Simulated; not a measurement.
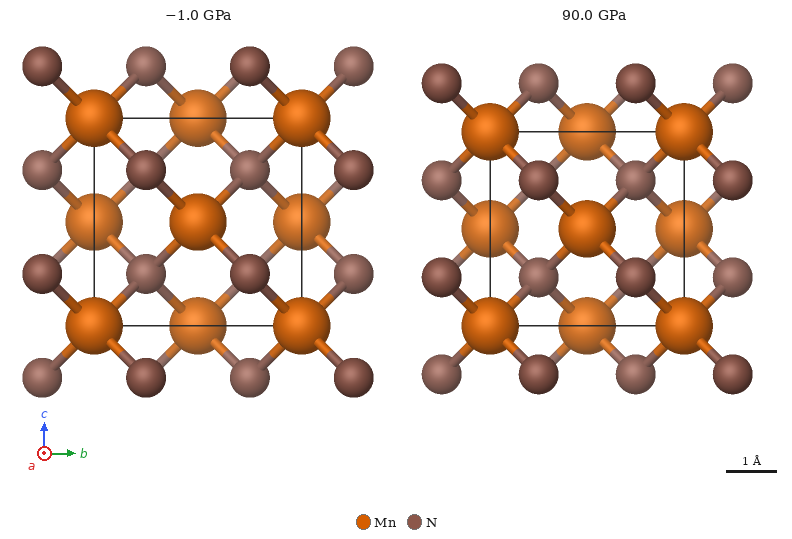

Solid MnN (set up in F-43m), relaxed (cell and atoms) at several target pressures. The picture shows the first and the last member. The picture is a ball-and-stick view of the conventional cell (4 times the calculation's cell), seen along the a axis. Lengths and directions refer to the drawn axes.

Computed with an electronic-structure code: DFT PBEsol, scalar-relativistic, plane waves, PAW. Settings: plane-wave cutoff 420 eV; k-point mesh 18 × 18 × 18; occupations gaussian; smearing width 0.1 eV; no spin polarisation; cell and atoms relaxed; force threshold 0.008 eV/Å.

```tsv
pressure (GPa)	volume (Å³/atom)	a (Å)
−1.0	9.309	4.207
0.0	9.277	4.202
1.0	9.244	4.197
4.0	9.155	4.184
12.0	8.934	4.150
25.0	?	?
50.0	8.157	4.026
90.0	7.597	3.932
```

**Estimate the missing row from the others, and compare with the calculation.**

Murnaghan's form V = V₀(1 + B′P/B₀)^(−1/B′), with V₀ = 9.277 Å³ from the row at zero pressure, fits the other rows with B₀ = 298 GPa and B′ = 3.89 (largest miss 0.004 Å³). At 25.0 GPa it gives 9.277 × (1 + 3.89 × 25.0/298)^(−1/3.89) = 8.627 Å³ per atom. The calculation gives 8.629 Å³/atom (a = 4.102 Å). The estimate is 0.002 Å³/atom too low. From the first member to the last: Mn–N 1.822 → 1.702 Å.

The whole series:

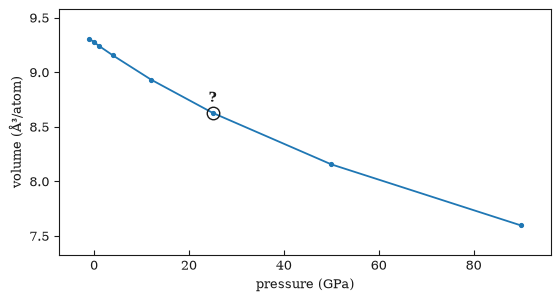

Run times: 8 of the runs behind this (inputs of 2 atoms) took 13 to 47 s of wall time each (median 35 s), on 1 to 2 threads of AMD EPYC 9R14 (Zen 4), where recorded. Among them: PBEsol cell relaxation, 13 s on 2 threads. Some hosts were shared with other jobs. The program was a development build.
